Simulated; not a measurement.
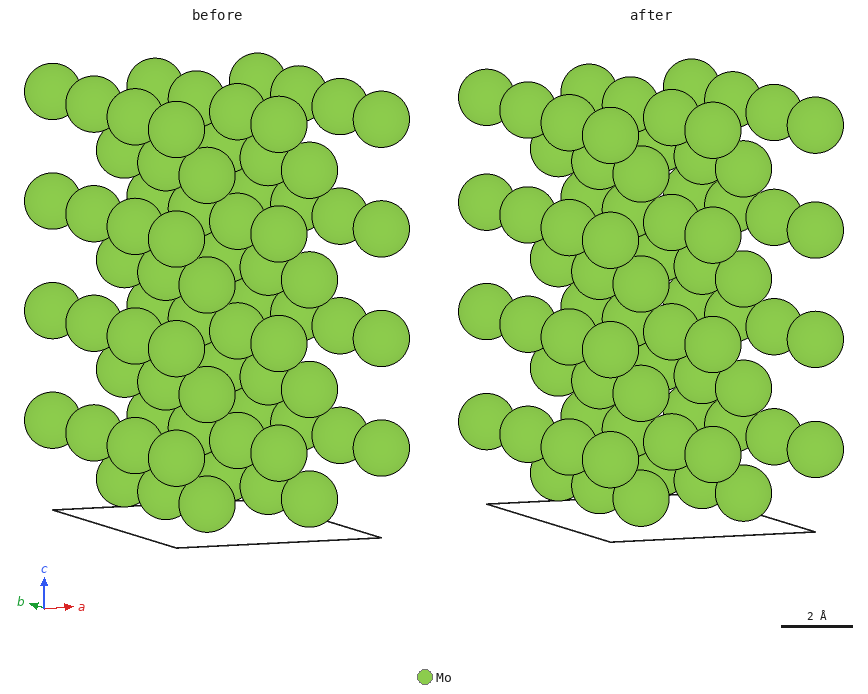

Left: a (1 0 0) slab of Mo as cut from the relaxed bulk. Right: the same structure after one change, at the same scale. A spheres-only model of the 2 × 3 repeat of the cell, outlined in the plane, without the vacuum, seen slightly off an axis.

Theory: DFT PBEsol, scalar-relativistic, plane waves, PAW. Settings: plane-wave cutoff 420 eV; occupations gaussian; smearing width 0.1 eV; no spin polarisation. The k-mesh is chosen for each cell (11×11×22, 11×11×1).

The atoms of the slab are relaxed at the bulk's in-plane cell.

Q: What does the change do?

A: The surface energy (mean of the two faces) falls from 3.85 to 3.52 J/m². The top spacing, between the Mo and Mo planes, goes from 1.56 to 1.36 Å (−13.4 %), the bottom one (Mo to Mo) from 1.56 to 1.36 Å (−13.4 %). The cell stays as it was. The largest moves relative to the layer's centre, 0.17 Å, are those of Mo atoms. Among the bonded contacts that change: Mo–Mo 3.129 → 2.995 Å, Mo–Mo 2.710 → 2.595 to 2.754 Å.

Wall-clock times, where recorded: PBEsol single point (2 runs), 1.9 to 51 s each; PBEsol relaxation (8 atoms), 3.3 min. They ran on one thread of Intel Xeon Platinum 8259CL (Skylake/Cascade Lake). The times give a sense of scale, and aren't a controlled comparison. The hosts were shared, and the program was a development build.
